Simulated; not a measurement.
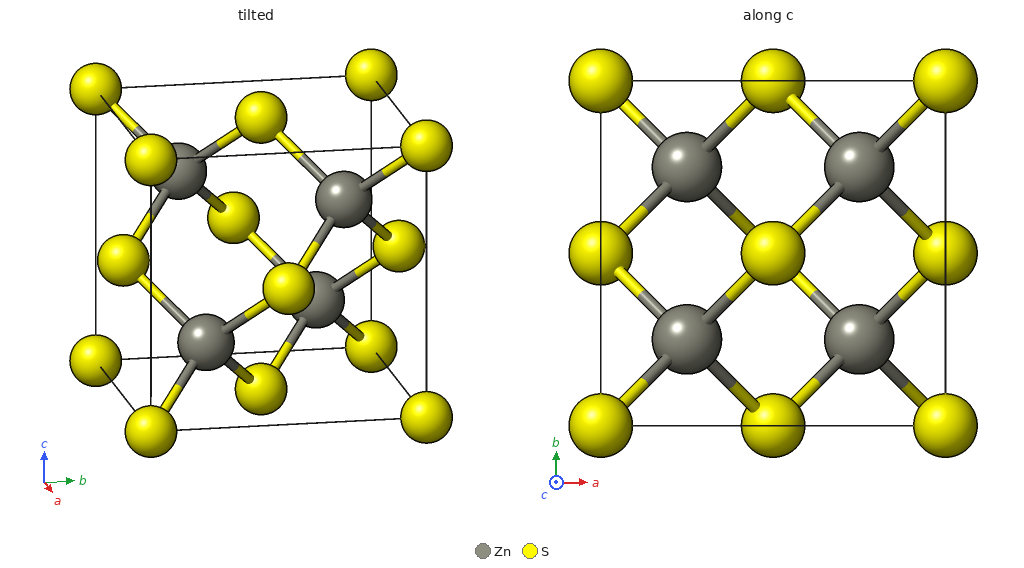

An orthographic ball-and-stick view of the structure, slightly off an axis and along the c axis. The conventional unit cell is drawn as a box.

ZnS, zinc blende (sphalerite type), space group F-43m (No. 216), a = 5.238 Å, b = 5.238 Å, c = 5.238 Å, α = 90.00°, β = 90.00°, γ = 90.00°. The structure was taken from a structure based on an entry of the Crystallography Open Database. The cell was then strained or its atoms displaced on purpose. An electronic-structure calculation with the program was run on it.

This one geometry was computed with an electronic-structure code (DFT, plane waves, PAW) at three levels of theory: r2SCAN, HSE06 and PBE. It was relaxed with r2SCAN and then strained.

**Which level gives the highest pressure at this volume, and what does that say about its equilibrium volume?**

Highest: HSE06 (9.9 GPa) and PBE (10.3 GPa), which points to the largest equilibrium volume. Lowest, with the smallest volume: r2SCAN (8.1 GPa). Levels within 0.5 GPa of each other can't be told apart.

**How does the band gap change with the level of theory?**

PBE: a gap of 2.52 eV, direct; r2SCAN: a gap of 3.10 eV, direct; HSE06: a gap of 3.78 eV, direct.

**Collect the results in a table.**

| level | cutoff (eV) | k-mesh of the run's cell | gap (eV) | pressure (GPa) |
| --- | --- | --- | --- | --- |
| r2SCAN | 500 | 8×8×8 | 3.10 | 8.1 |
| HSE06 | 420 | 6×6×6 | 3.78 | 9.9 |
| PBE | 420 | 8×8×8 | 2.52 | 10.3 |

Gaps are taken on the k-mesh, the band path or extra points of each run.

Wall time of the runs with 2 atoms in the input: PBE single point, 1.6 s; r2SCAN single point, 3.3 s; HSE06 single point, 48 s. They ran on 4 threads of Intel Xeon at 2.5 GHz (Skylake/Cascade Lake). Launch command: `dft run input.yaml --threads 4 --pin off --max-ram 5529MiB --backend cpu --events-out ev --progress --plain --runs-dir out`. The times give a sense of scale, and aren't a controlled comparison. The hosts were shared, so the times are rough. The program was a development build.
